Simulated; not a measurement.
# TiRu: geometry relaxation

- system: TiRu (Pm-3m, 2 atoms in the cell)
- method: DFT, PBEsol, PAW with the program's default frozen-core files, scalar-relativistic, no spin polarisation

The structure derives from an entry of the Crystallography Open Database. It belongs to a series of runs on one base structure; here: cell and atoms relaxed from 1.0 times the given volume. Figures and captions count atoms from 1; the log counts them from 0 in places.

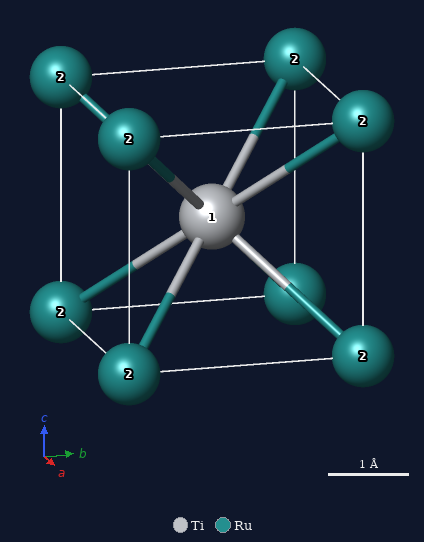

Fig. 1: The starting structure (ball-and-stick view of the cell of the calculation, seen slightly off an axis; atoms are numbered from 1 in the order of the input).

Summary

- outcome: converged
- space group (tolerance 0.01 Å): Pm-3m (221)
- electrons treated: 28
- free energy: −8291.9096 eV
- Fermi energy: 19.616 eV
- pressure: 0.01 GPa
- final volume: 28.26 Å³
- field gradient V_zz (10²¹ V/m²): zero at all sites
- largest force (length of the vector) at the end: under 0.001 eV/Å
- final cell: a = 3.046 Å, b = 3.046 Å, c = 3.046 Å, α = 90.00°, β = 90.00°, γ = 90.00°
- hardware: 1 thread of Arm Neoverse V1, 24 GiB of memory available, shared host
- wall time: 11 s
- peak memory: 0.38 GiB

Warnings of the run: the field gradients leave out spin–orbit coupling.

Input file
```yaml
crystal:
  lattice:
    - [3.067, 0.0, 0.0]
    - [0.0, 3.067, 0.0]
    - [0.0, 0.0, 3.067]
  atoms:
    - { symbol: Ti, position: [0.5, 0.5, 0.5] }
    - { symbol: Ru, position: [0.0, 0.0, 0.0] }
kpoints:
  mp_grid: { grid: [11, 11, 11] }
scf:
  occupations: { method: fermi_dirac, width: 0.05 }
hamiltonian:
  xc: pbesol
  pseudopotentials: { kind: paw }
output:
  forces: true
  stress: true
  efg: { contact_densities: true }
relax:
  f_tol: 0.005
  max_steps: 80
  cell: {}
```

Launched with:
```bash
dft run input.yaml --threads 1 --pin off --max-ram 2048MiB --backend cpu --events-out ev --progress --plain --runs-dir out
```

What the program printed
```
Ru: output.efg is read without spin–orbit coupling, which moves field gradients at and beside such atoms by some per cent and up to a factor of two; PAW files take it under magnetization.noncollinear and magnetization.spin_orbit
Engine: dft, aarch64-unknown-linux-gnu
Pseudopotentials: kind: paw
Pseudopotential: Ti, paw, valence charge 12, recommended cutoff 420 eV (normal), Ti.paw
Pseudopotential: Ru, paw, valence charge 16, recommended cutoff 420 eV (normal), Ru.paw
Functional definition: PBEsol
  exchange = pbesol_x
  correlation = pbesol_c
Crystal: 2 atoms, lattice volume = 28.850 Å³
Basis set: ecut = 420 eV, 587 PW (Γ), exchange–correlation on 48×48×48 points (8 copies of the dense FFT grid, shifted against one another)
Bands: 18, of which v1, the nominal top of the filled ones, is band 14 counted from 1 (13 counted from 0)
Symmetry: 48 space group operations
Space group: Pm-3m (ITA 221), of the structure as read, at distance tolerance 3.1e-5 Å
k-points: 56 of 1331
Non-local potential: Ti, projectors of the file, l = 0: 3, l = 1: 2, l = 2: 3, l = 3: 1
Non-local potential: Ru, projectors of the file, l = 0: 3, l = 1: 2, l = 2: 2, l = 3: 1
PAW form: soft (Blöchl's): semilocal exchange-correlation on the pseudo side does not see the compensation charge
PAW frozen core: Ti, regenerated for the run's functional, and the local potential with it (the file was generated under x = pbe(κ = 0.804, μ = 0.2195149727645171), c = pbe(β = 0.06672455060314922))
PAW frozen core: Ru, regenerated for the run's functional, and the local potential with it (the file was generated under x = pbe(κ = 0.804, μ = 0.2195149727645171), c = pbe(β = 0.06672455060314922))
PAW one-centre angular grid: Ti, 590 points (default); XC on 64 Gauss nodes
PAW one-centre angular grid: Ru, 590 points (default); XC on 64 Gauss nodes
Initial density: superposition of atomic densities (neutral atoms: chi_scale 0, normalization atom), corrected by the library's trained network
Initial wavefunctions: pseudopotential atomic-orbital guess
Functional: x = pbesol(κ = 0.804, μ = 0.12345679012345678), c = pbesol(β = 0.046)
SCF iter   1: F=—  HF=-8291.906901 eV  |F-HF|=—  |Δ(HF+E_count)|=         —  Δρ=9.72e-3  dr2=3.62e-2  ethr=1.77e-3  ⟨swp⟩=4.7  Hψ=4054  notcnv=0
preconditioner: auto → none  [metal: Δε(μ)=0.087 eV  Ē_g=4.453 eV  σ=0.050 eV  W_gap=0.40  n_scr=6 (ndim 8)  ℏωp=23.9 eV  f_vac=0.000  D(μ)=0.69/eV (n_scr^D=6)  sad-step TF]
SCF iter   2: F=—  HF=-8291.902726 eV  |F-HF|=—  |Δ(HF+E_count)|=   4.17e-3  Δρ=5.56e-3  dr2=1.45e-2  ethr=1.29e-4  ⟨swp⟩=2.0  Hψ=1699  notcnv=0
SCF iter   3: F=—  HF=-8291.900998 eV  |F-HF|=—  |Δ(HF+E_count)|=   1.73e-3  Δρ=9.99e-4  dr2=4.81e-4  ethr=5.19e-5  ⟨swp⟩=2.0  Hψ=1119  notcnv=0
SCF iter   4: F=—  HF=-8291.900968 eV  |F-HF|=—  |Δ(HF+E_count)|=   3.02e-5  Δρ=1.40e-4  dr2=4.23e-6  ethr=1.72e-6  ⟨swp⟩=2.0  Hψ=1509  notcnv=0
SCF iter   5: F=—  HF=-8291.900980 eV  |F-HF|=—  |Δ(HF+E_count)|=   1.23e-5  Δρ=1.77e-5  dr2=1.25e-7  ethr=1.51e-8  ⟨swp⟩=2.4  Hψ=1732  notcnv=0
SCF iter   6: F=-8291.900980 eV  HF=-8291.900980 eV  |F-HF|=6.26e-10  |Δ(HF+E_count)|=   1.13e-8  Δρ=1.68e-6  dr2=7.07e-10  ethr=3.57e-10  ⟨swp⟩=3.6  Hψ=2896  notcnv=0
SCF 1 converged in 6 iterations: F = -8291.900980 eV  dr2 = 7.07e-10
  greatest PAW one-centre occupation: 0.999 electrons in one spin orbital (limit 2), on the Ti atom at site 0 (counted from 0), in its partial waves of l = 0
relax step   1: F+E_penalty+E_count = -8291.90098030 eV  Δ(F+E_penalty+E_count) = +0.000e0 eV  max|allowed force component| = 2.307e-29 eV/Å  Δτ_max = 0.0000 Å  P = -4.605 GPa  Ω = 28.850 Å³  (6 SCF iters, dr2 threshold 1.00e-7 eV, accepted)
Crystal: 2 atoms, lattice volume = 27.774 Å³
Basis set: ecut = 420 eV, 515 PW (Γ), exchange–correlation on 48×48×48 points (8 copies of the dense FFT grid, shifted against one another)
Initial density: handed on by an earlier stage of this run
Initial wavefunctions: those handed on with the density
iter 1 solved again at ethr=2.71e-4 eV; its pass at ethr=3.10e-3 eV (dr2=7.60e-2 eV) is discarded
SCF iter   1: F=—  HF=-8291.910455 eV  |F-HF|=—  |Δ(HF+E_count)|=         —  Δρ=1.23e-2  dr2=7.17e-2  ethr=2.71e-4  ⟨swp⟩=1.0  Hψ=5737  notcnv=0
preconditioner: auto → none  [metal: Δε(μ)=0.090 eV  Ē_g=4.602 eV  σ=0.050 eV  W_gap=0.39  n_scr=6 (ndim 8)  ℏωp=24.4 eV  f_vac=0.000  D(μ)=0.63/eV (n_scr^D=0)]
SCF iter   2: F=—  HF=-8291.904410 eV  |F-HF|=—  |Δ(HF+E_count)|=   6.05e-3  Δρ=4.29e-3  dr2=8.30e-3  ethr=2.56e-4  ⟨swp⟩=2.0  Hψ=1209  notcnv=0
SCF iter   3: F=—  HF=-8291.903578 eV  |F-HF|=—  |Δ(HF+E_count)|=   8.32e-4  Δρ=9.96e-4  dr2=4.50e-4  ethr=2.96e-5  ⟨swp⟩=2.0  Hψ=1369  notcnv=0
SCF iter   4: F=—  HF=-8291.903528 eV  |F-HF|=—  |Δ(HF+E_count)|=   4.98e-5  Δρ=1.57e-4  dr2=2.70e-6  ethr=1.61e-6  ⟨swp⟩=2.5  Hψ=1509  notcnv=0
SCF iter   5: F=—  HF=-8291.903540 eV  |F-HF|=—  |Δ(HF+E_count)|=   1.21e-5  Δρ=1.76e-5  dr2=4.16e-8  ethr=9.63e-9  ⟨swp⟩=2.2  Hψ=1769  notcnv=0
SCF iter   6: F=-8291.903540 eV  HF=-8291.903540 eV  |F-HF|=2.65e-9  |Δ(HF+E_count)|=   9.94e-9  Δρ=3.99e-6  dr2=3.72e-9  ethr=1.48e-10  ⟨swp⟩=1.9  Hψ=3263  notcnv=0
SCF 2 converged in 6 iterations: F = -8291.903540 eV  dr2 = 3.72e-9
relax step   2: F+E_penalty+E_count = -8291.90354035 eV  Δ(F+E_penalty+E_count) = -2.560e-3 eV  max|allowed force component| = 2.038e-29 eV/Å  Δτ_max = 0.0000 Å  P = +4.210 GPa  Ω = 27.774 Å³  energy of the carried Pulay correction = +2.283e-4 eV  (6 SCF iters, dr2 threshold 2.00e-7 eV, accepted)
Crystal: 2 atoms, lattice volume = 28.278 Å³
iter 1 solved again at ethr=6.02e-5 eV; its pass at ethr=3.10e-3 eV (dr2=1.69e-2 eV) is discarded
SCF iter   1: F=—  HF=-8291.911348 eV  |F-HF|=—  |Δ(HF+E_count)|=         —  Δρ=5.96e-3  dr2=1.73e-2  ethr=6.02e-5  ⟨swp⟩=1.0  Hψ=5767  notcnv=0
preconditioner: auto → none  [metal: Δε(μ)=0.069 eV  Ē_g=4.566 eV  σ=0.050 eV  W_gap=0.31  n_scr=6 (ndim 8)  ℏωp=24.2 eV  f_vac=0.000  D(μ)=0.71/eV (n_scr^D=6)]
SCF iter   2: F=—  HF=-8291.909917 eV  |F-HF|=—  |Δ(HF+E_count)|=   1.43e-3  Δρ=2.05e-3  dr2=1.96e-3  ethr=6.02e-5  ⟨swp⟩=1.3  Hψ=1027  notcnv=0
SCF iter   3: F=—  HF=-8291.909720 eV  |F-HF|=—  |Δ(HF+E_count)|=   1.96e-4  Δρ=4.92e-4  dr2=1.12e-4  ethr=6.99e-6  ⟨swp⟩=2.0  Hψ=1088  notcnv=0
SCF iter   4: F=—  HF=-8291.909718 eV  |F-HF|=—  |Δ(HF+E_count)|=   2.57e-6  Δρ=7.61e-5  dr2=5.91e-7  ethr=3.99e-7  ⟨swp⟩=2.4  Hψ=1586  notcnv=0
iter 5 did not close the SCF: its close was put off for the readings that it lacked (scf_convergence_deferred on its scf_iter line)
SCF iter   5: F=-8291.909718 eV  HF=-8291.909718 eV  |F-HF|=2.40e-9  |Δ(HF+E_count)|=   2.97e-8  Δρ=6.09e-6  dr2=4.53e-9  ethr=2.11e-9  ⟨swp⟩=2.1  Hψ=1708  notcnv=0
SCF iter   6: F=-8291.909718 eV  HF=-8291.909718 eV  |F-HF|=8.26e-10  |Δ(HF+E_count)|=  1.09e-11  Δρ=1.64e-6  dr2=9.55e-10  ethr=1.62e-11  ⟨swp⟩=1.2  Hψ=3009  notcnv=0
SCF 3 converged in 6 iterations: F = -8291.909718 eV  dr2 = 9.55e-10
relax step   3: F+E_penalty+E_count = -8291.90971779 eV  Δ(F+E_penalty+E_count) = -6.177e-3 eV  max|allowed force component| = 3.655e-29 eV/Å  Δτ_max = 0.0000 Å  P = -0.141 GPa  Ω = 28.278 Å³  energy of the carried Pulay correction = +1.204e-4 eV  (6 SCF iters, dr2 threshold 2.00e-7 eV, accepted)
Crystal: 2 atoms, lattice volume = 28.261 Å³
iter 1 solved again at ethr=7.10e-8 eV; its pass at ethr=3.10e-3 eV (dr2=1.99e-5 eV) is discarded
SCF iter   1: F=—  HF=-8291.909720 eV  |F-HF|=—  |Δ(HF+E_count)|=         —  Δρ=2.00e-4  dr2=1.95e-5  ethr=7.10e-8  ⟨swp⟩=2.0  Hψ=4749  notcnv=0
preconditioner: auto → none  [metal: Δε(μ)=0.080 eV  Ē_g=4.549 eV  σ=0.050 eV  W_gap=0.38  n_scr=6 (ndim 8)  ℏωp=24.2 eV  f_vac=0.000  D(μ)=0.68/eV (n_scr^D=6)]
SCF iter   2: F=—  HF=-8291.909729 eV  |F-HF|=—  |Δ(HF+E_count)|=   9.66e-6  Δρ=6.89e-5  dr2=2.23e-6  ethr=6.96e-8  ⟨swp⟩=1.3  Hψ=1026  notcnv=0
SCF iter   3: F=—  HF=-8291.909729 eV  |F-HF|=—  |Δ(HF+E_count)|=   2.16e-7  Δρ=1.54e-5  dr2=1.10e-7  ethr=7.97e-9  ⟨swp⟩=1.9  Hψ=1083  notcnv=0
iter 4 did not close the SCF: its close was put off for the readings that it lacked (scf_convergence_deferred on its scf_iter line)
SCF iter   4: F=-8291.909729 eV  HF=-8291.909729 eV  |F-HF|=3.64e-11  |Δ(HF+E_count)|=   1.02e-8  Δρ=2.51e-6  dr2=6.67e-10  ethr=3.94e-10  ⟨swp⟩=2.0  Hψ=1130  notcnv=0
iter 5 did not close the SCF: its close was put off for the readings that it lacked (scf_convergence_deferred on its scf_iter line)
SCF iter   5: F=-8291.909729 eV  HF=-8291.909729 eV  |F-HF|=7.28e-12  |Δ(HF+E_count)|=  3.27e-11  Δρ=2.60e-7  dr2=1.01e-11  ethr=2.38e-12  ⟨swp⟩=2.2  Hψ=1695  notcnv=0
SCF iter   6: F=-8291.909729 eV  HF=-8291.909729 eV  |F-HF|=0.00e0  |Δ(HF+E_count)|=  3.64e-12  Δρ=8.31e-8  dr2=2.34e-12  ethr=1.00e-12  ⟨swp⟩=1.0  Hψ=2240  notcnv=0
SCF 4 converged in 6 iterations: F = -8291.909729 eV  dr2 = 2.34e-12
relax step   4: F+E_penalty+E_count = -8291.90972893 eV  Δ(F+E_penalty+E_count) = -1.114e-5 eV  max|allowed force component| = 4.996e-30 eV/Å  Δτ_max = 0.0000 Å  P = -0.001 GPa  Ω = 28.261 Å³  energy of the carried Pulay correction = +1.240e-4 eV  (6 SCF iters, dr2 threshold 4.97e-8 eV, accepted)
Initial wavefunctions: pseudopotential atomic-orbital guess (no wavefunctions were taken with the density)
iter 1 solved again at ethr=4.01e-9 eV; its pass at ethr=3.10e-3 eV (dr2=1.12e-6 eV) is discarded
SCF iter   1: F=—  HF=-8291.909587 eV  |F-HF|=—  |Δ(HF+E_count)|=         —  Δρ=3.73e-5  dr2=6.22e-8  ethr=4.01e-9  ⟨swp⟩=3.0  Hψ=7291  notcnv=0
preconditioner: auto → none  [metal: Δε(μ)=0.079 eV  Ē_g=4.550 eV  σ=0.050 eV  W_gap=0.37  n_scr=6 (ndim 8)  ℏωp=24.2 eV  f_vac=0.000  D(μ)=0.68/eV (n_scr^D=6)]
SCF iter   2: F=—  HF=-8291.909598 eV  |F-HF|=—  |Δ(HF+E_count)|=   1.13e-5  Δρ=1.73e-5  dr2=1.24e-8  ethr=2.22e-10  ⟨swp⟩=2.9  Hψ=1737  notcnv=0
SCF iter   3: F=—  HF=-8291.909598 eV  |F-HF|=—  |Δ(HF+E_count)|=   3.58e-9  Δρ=3.11e-6  dr2=1.03e-9  ethr=4.44e-11  ⟨swp⟩=2.2  Hψ=1619  notcnv=0
iter 4 did not close the SCF: its close was put off for the readings that it lacked (scf_convergence_deferred on its scf_iter line)
SCF iter   4: F=-8291.909598 eV  HF=-8291.909598 eV  |F-HF|=9.09e-12  |Δ(HF+E_count)|=  1.46e-11  Δρ=5.51e-7  dr2=1.91e-11  ethr=3.68e-12  ⟨swp⟩=2.6  Hψ=1812  notcnv=0
iter 5 did not close the SCF: its close was put off for the readings that it lacked (scf_convergence_deferred on its scf_iter line)
SCF iter   5: F=-8291.909598 eV  HF=-8291.909598 eV  |F-HF|=0.00e0  |Δ(HF+E_count)|=  1.09e-11  Δρ=8.95e-8  dr2=1.57e-12  ethr=1.00e-12  ⟨swp⟩=1.0  Hψ=1008  notcnv=0
iter 6 did not close the SCF: its close was put off for the readings that it lacked (scf_convergence_deferred on its scf_iter line)
SCF iter   6: F=-8291.909598 eV  HF=-8291.909598 eV  |F-HF|=0.00e0  |Δ(HF+E_count)|=    0.00e0  Δρ=4.85e-9  dr2=2.20e-15  ethr=1.00e-12  ⟨swp⟩=1.0  Hψ=1008  notcnv=0
iter 7 did not close the SCF: its close was put off for the readings that it lacked (scf_convergence_deferred on its scf_iter line)
SCF iter   7: F=-8291.909598 eV  HF=-8291.909598 eV  |F-HF|=0.00e0  |Δ(HF+E_count)|=    0.00e0  Δρ=1.50e-9  dr2=2.20e-16  ethr=1.00e-12  ⟨swp⟩=1.0  Hψ=1008  notcnv=0
SCF iter   8: F=-8291.909598 eV  HF=-8291.909598 eV  |F-HF|=1.82e-12  |Δ(HF+E_count)|=  1.82e-12  Δρ=3.36e-10  dr2=1.81e-17  ethr=1.00e-12  ⟨swp⟩=2.0  Hψ=2868  notcnv=0
SCF 5 converged in 8 iterations: F = -8291.909598 eV  dr2 = 1.81e-17
relax step   5: F+E_penalty+E_count = -8291.90959840 eV  Δ(F+E_penalty+E_count) = +1.305e-4 eV  max|allowed force component| = 3.944e-29 eV/Å  Δτ_max = 0.0000 Å  P = +0.006 GPa  Ω = 28.261 Å³  stress off target by 5.60e-3 GPa  SCF on the basis re-selected at this cell (its energy is not comparable with the rows above)  (8 SCF iters)
```

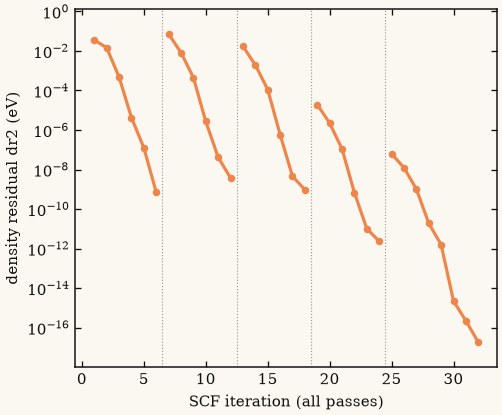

Fig. 2: Convergence of the self-consistent field: density residual dr2 against the SCF iteration. The dotted lines part the SCF passes of the relaxation: geometry steps, rejected trials and re-solves on a re-selected basis. The 5 passes take 6 to 8 iterations each, 32 in all.

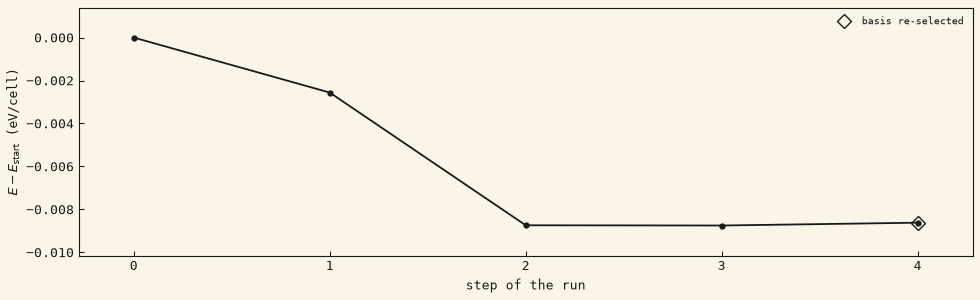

Fig. 3: Progress of the relaxation, step by step (the first geometry is step 0 here and step 1 in the log).

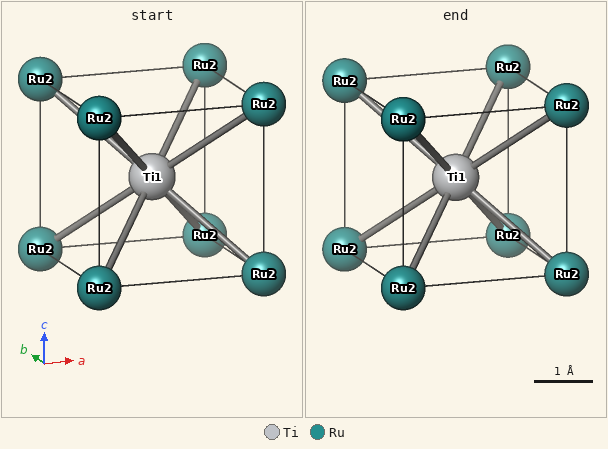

Fig. 4: Before (left) and after (right) the relaxation, at one scale (ball-and-stick view of the cell of the calculation, seen slightly off an axis). After 3 geometry steps the energy has fallen by 8.7 meV per cell of the calculation. All forces vanish by symmetry, so only the cell relaxes. The pressure goes from −4.60 to 0.01 GPa. No atom moves by more than 0.005 Å relative to the cell. The drawn cell changes as follows: a = b = c 3.067 → 3.046 Å (−0.7 %); the volume changes by −2.0 %. Distances before and after: Ti1–Ru2 2.656 → 2.638 Å. The space group stays Pm-3m (No. 221). A last SCF at the same geometry on a re-selected plane-wave basis shifts the energy by +0.1 meV per cell of the calculation. (Atoms are counted from 1 in the order of the input.)

```
basis re-selected at this cell: Δ(F+E_penalty+E_count) = +1.305e-4 eV, ΔP = +0.006 GPa vs the last step (what re-selecting the basis moved, of the pressure what is left beyond the Pulay correction that the steps carried, after the strain that the cell walked since its last selection, with what the two solves' SCF thresholds leave and, on support functions, any second-order correction that the steps lacked; it is no measure of the basis error at this ecutwfc). This SCF's stress stands 5.60e-3 GPa from its target on what of the cell is left free (relax.cell.stress_tol is 5.00e-2 GPa) and its largest allowed force component is 3.94e-29 eV/Å (relax.f_tol is 5.00e-3 eV/Å): within both
SCF converged after 8 iterations
Free energy (F): -8291.909598 eV
Harris-Foulkes:  -8291.909598 eV  (|F-HF|=1.82e-12)
Internal energy: -8291.903878 eV  (E = F + TS)
E sigma→0 (E₀):  -8291.906738 eV
Entropy (-TS):   -0.005720 eV (-2.860 meV/atom)
Fermi energy:    19.616093 eV
--- Per-component energies (eV) ---
  E_band       = -199.396836
  E_kinetic    = 790.067960
  E_local      = -2042.741318  (includes V_loc(G=0)·N_el)
  E_nonlocal   = 352.687683
  E_hartree    = 727.929560
  E_xc         = -288.034706
  E_vxc        = -362.654355  (∫ρ·V_xc dr)
  E_paw        = -4421.693555  (= ΣΔE_a)
  E_vpaw       = -392.615862  (= ΣTr[D̂ρ^β])
  E_aug_tail   = -0.000065  (compensation charges beyond the density's cutoff)
  E_ewald      = -3410.512118
  E_core_change = 0.392680  (= ΣΔE_core)
  E_smearing   = -0.005720  (= −TS)
  E_closure    = 0.000000  (closes the sum)
  Σ components = -8291.909598   (vs F -8291.909598, Δ=0.00e0)
--- Forces (eV/Å), atoms counted from 1 ---
  atom   1  Ti     0.00000000     0.00000000     0.00000000
  atom   2  Ru    -0.00000000    -0.00000000    -0.00000000
  max |Σ_I F_I| component: 7.26e-29 eV/Å
--- Stress (GPa, compression-positive) ---
        0.005601      -0.000000      -0.000000
       -0.000000       0.005601       0.000000
       -0.000000       0.000000       0.005601
  P = ⅓ Tr σ = 0.0056 GPa (0.056 kbar)
--- PAW observables at the nuclei: V_zz in 10²¹ V/m², potentials from the cell's mean, atoms counted from 1 ---
  atom   1  Ti V_zz =    +0.000000   η = 0.0000   by run symmetry: forbidden
            electrostatic potential = -2538.208715 V   contact ρ = 56646.725884 e/Å³
  atom   2  Ru V_zz =    -0.000000   η = 0.0000   by run symmetry: forbidden
            electrostatic potential = -6800.894558 V   contact ρ = 718383.960123 e/Å³
--- Relaxed structure (4 steps of the walk, 4 accepted, 1 SCFs on fresh bases) ---
  F+E_penalty+E_count = -8291.90959840 eV   max|allowed force component| = 3.944e-29 eV/Å   (the final SCF, on the basis selected at the relaxed cell)
  cell:  # Å, volume = 28.2606 Å³
    - [3.045980541525253, -2.4876595115001794e-34, -2.587968362770348e-34]
    - [-2.4876595115001794e-34, 3.045980541525253, -6.419766481290786e-35]
    - [-2.0061770254033706e-36, -6.419766481290786e-35, 3.045980541525253]
  atoms:
    - { symbol: Ti, position: [0.49999999999999994, 0.49999999999999994, 0.49999999999999994] }
    - { symbol: Ru, position: [-4.759328008928435e-48, -2.9745800055802713e-48, 6.541170607776963e-37] }
```

Trajectory as extended XYZ (Å, eV, eV/Å), 5 frames, from step=1 to step=5
```
2
Lattice="3.0670 0.0000 0.0000 0.0000 3.0670 0.0000 0.0000 0.0000 3.0670" Properties=species:S:1:pos:R:3:forces:R:3 step=1 energy=-8291.90098 pressure_GPa=-4.60
Ti    1.5335    1.5335    1.5335    0.0000   0.0000   0.0000
Ru    0.0000    0.0000    0.0000    0.0000   0.0000   0.0000
2
Lattice="3.0284 0.0000 0.0000 0.0000 3.0284 0.0000 0.0000 0.0000 3.0284" Properties=species:S:1:pos:R:3:forces:R:3 step=2 energy=-8291.90354 pressure_GPa=4.21
Ti    1.5142    1.5142    1.5142    0.0000   0.0000   0.0000
Ru    0.0000    0.0000    0.0000    0.0000   0.0000   0.0000
2
Lattice="3.0466 0.0000 0.0000 0.0000 3.0466 0.0000 0.0000 0.0000 3.0466" Properties=species:S:1:pos:R:3:forces:R:3 step=3 energy=-8291.90972 pressure_GPa=-0.14
Ti    1.5233    1.5233    1.5233    0.0000   0.0000   0.0000
Ru    0.0000    0.0000    0.0000    0.0000   0.0000   0.0000
2
Lattice="3.0460 0.0000 0.0000 0.0000 3.0460 0.0000 0.0000 0.0000 3.0460" Properties=species:S:1:pos:R:3:forces:R:3 step=4 energy=-8291.90973 pressure_GPa=-0.00
Ti    1.5230    1.5230    1.5230    0.0000   0.0000   0.0000
Ru    0.0000    0.0000    0.0000    0.0000   0.0000   0.0000
2
Lattice="3.0460 0.0000 0.0000 0.0000 3.0460 0.0000 0.0000 0.0000 3.0460" Properties=species:S:1:pos:R:3:forces:R:3 step=5 energy=-8291.90960 pressure_GPa=0.01
Ti    1.5230    1.5230    1.5230    0.0000   0.0000   0.0000
Ru    0.0000    0.0000    0.0000    0.0000   0.0000   0.0000
```
